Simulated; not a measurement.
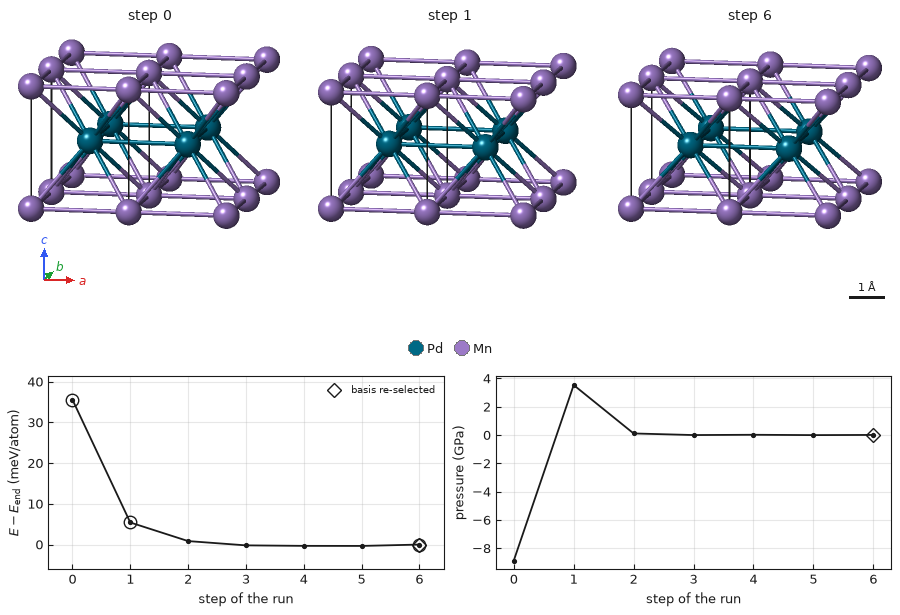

Frames of a relaxation of crystalline MnPd (set up in P4/mmm), marked on the history of the run. A ball-and-stick model of the cell of the calculation, repeated 2 × 2 × 1 with one cell outlined, seen slightly off an axis.

The run lets cell and atoms move.

Computed with Kohn-Sham DFT of a periodic cell, PBEsol with D3(BJ), built-in PAW.

Input
```yaml
crystal:
  lattice:
    - [2.877, 0.0, 0.0]
    - [0.0, 2.877, 0.0]
    - [0.0, 0.0, 3.585]
  atoms:
    - { symbol: Pd, position: [0.5, 0.5, 0.5] }
    - { symbol: Mn, position: [0.0, 0.0, 0.0], spin: 4.0 }
hamiltonian:
  xc: pbesol
  pseudopotentials: { kind: paw }
  dispersion: d3bj
magnetization:
  spin_polarized: true
kpoints:
  mp_grid: { grid: [9, 9, 8] }
scf:
  occupations: { method: fermi_dirac, width: 0.05 }
output:
  forces: true
  stress: true
  write_density: true
  write_potential: true
  elf: true
  volumetric_format: npy
relax:
  f_tol: 0.01
  max_steps: 40
  cell: { stress_tol: 0.05 }
```

Run as
```bash
dft run input.yaml --threads 2 --pin off --max-ram 5632MiB --backend cpu --events-out ev --progress --plain --runs-dir out
```

> Describe the path.

Over 5 accepted moves (6 points after the start) the energy falls by 35.6 meV per atom. All forces vanish by symmetry, so only the cell relaxes. The pressure goes from −8.86 to 0.01 GPa. At 1 point the geometry stayed and the basis and grid were re-selected for the new cell (energy shift of 0.3 meV per atom at most each time). No atom moves by more than 0.005 Å relative to the cell. The volume changes by −5.6 %, with a = b 2.877 → 2.900 Å (+0.8 %), c 3.585 → 3.333 Å (−7.0 %). Among the contacts that change: Mn–Pd 2.711 → 2.642 Å, Pd–Pd 2.877 → 2.900 Å, Mn–Mn 2.877 → 2.900 Å. The space group stays P4/mmm (No. 123). Cost: 11 s on 2 threads of AMD EPYC 9R14 (Zen 4), with other jobs on the host, peak memory 0.45 GiB. From step 0 to 1: volume −7.7 %, energy −30.2 meV per atom. From step 1 to 6: volume +2.3 %, energy −5.4 meV per atom.

```csv
step,"E − E(0), meV/atom","pressure, GPa","volume, Å³/atom",note
0,0.00,-8.86,14.837,
1,-30.16,3.53,13.699,
2,-34.73,0.12,13.976,
3,-35.78,0.00,14.002,
4,-35.91,0.02,14.008,
5,-35.92,0.00,14.013,
6,-35.59,0.01,14.013,"same geometry, new basis"
```

Limits of the set-up: only the magnetic order of this start and cell was tried (total moment 4.4 μB per cell).
